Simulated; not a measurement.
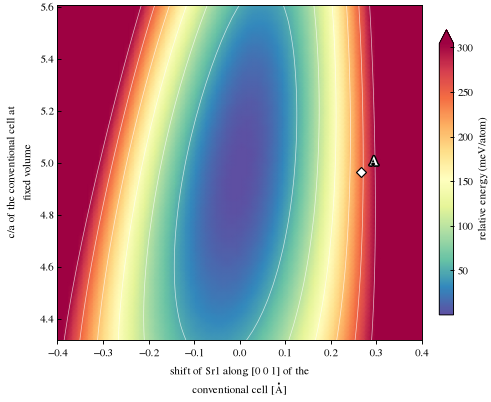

Sr₂HN (R-3m, No. 166; 4 atoms in the cell). The energy is mapped over a free internal coordinate and the cell. The first coordinate is: shift of Sr1 along [0 0 1] of the conventional cell, Cartesian (0 0 1), its symmetry partners moved as symmetry demands (measured in the relaxed cell); the second: c/a of the conventional cell at fixed volume. Nothing is relaxed (all other coordinates fixed). The scan uses a 7 × 7 grid. Points are written as (first, second). Energies are in meV/atom, from the lowest grid point. The band gap closes in part of the range. All numbers below come from DFT LDA, scalar-relativistic, plane waves, PAW. Settings: cutoff 520 eV, k-mesh 9×9×9, gaussian smearing 0.05 eV, no spin polarisation.

Drawn: a smooth colour map with a few white contour lines, one colour for all values above the top of the scale, the point A. Between grid points the surface is interpolated.

**Which way does the force act at A, and how strong is it?**

A, at (0.267 Å, 4.963), is not a stationary point. The computed force is 1800 meV/atom for each Å towards smaller values of the first coordinate and nearly zero along the second coordinate.

The run behind this (4 atoms in its input) took 5.6 min on one thread of Arm Neoverse V2. Command: `dft run input.yaml --threads 1 --pin off --max-ram 2048MiB --backend cpu --events-out ev --progress --plain --runs-dir out`. The host was shared with other jobs. The program was a development build.
